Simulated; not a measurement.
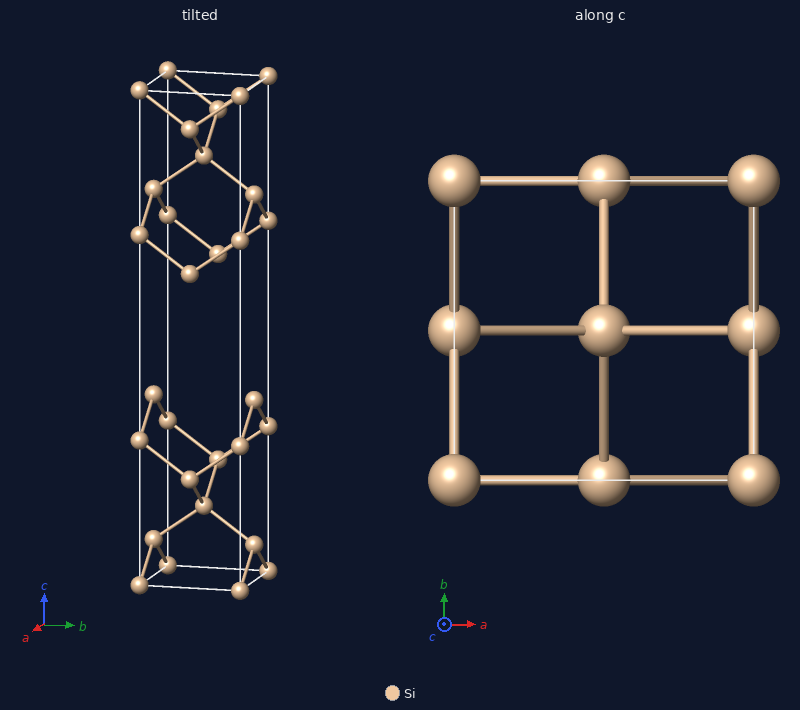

The figure gives a ball-and-stick picture of the atoms, viewed slightly off an axis and along the c axis. The wireframe shows the conventional unit cell.

The box has a = 3.842 Å, b = 3.842 Å, c = 18.583 Å, α = 90.00°, β = 90.00°, γ = 90.00°.

A stick is drawn for Si–Si up to 2.58 Å (cut-off distances).

Q: How many atoms count towards one cell?

A: 11 (silicon), counting shared atoms by their share.

Q: Name the space group.

A: P-4m2 (No. 115).

Q: How do the bonded atoms link up through the crystal?

A: The bonds build Si layers parallel to (001).

The structure comes from a measured structure from the Crystallography Open Database, from which, or from its relaxed cell, a slab was cut. Earlier steps of the study may have refined or changed the cell and positions. It went into a calculation with the program.

Time and hardware: the PBEsol single point behind this (11 atoms in its input) needed 14 s (wall time) on one thread of Intel Xeon Platinum 8488C (Sapphire Rapids), with a peak memory of 0.54 GiB. The host was shared, and the program was a development build.
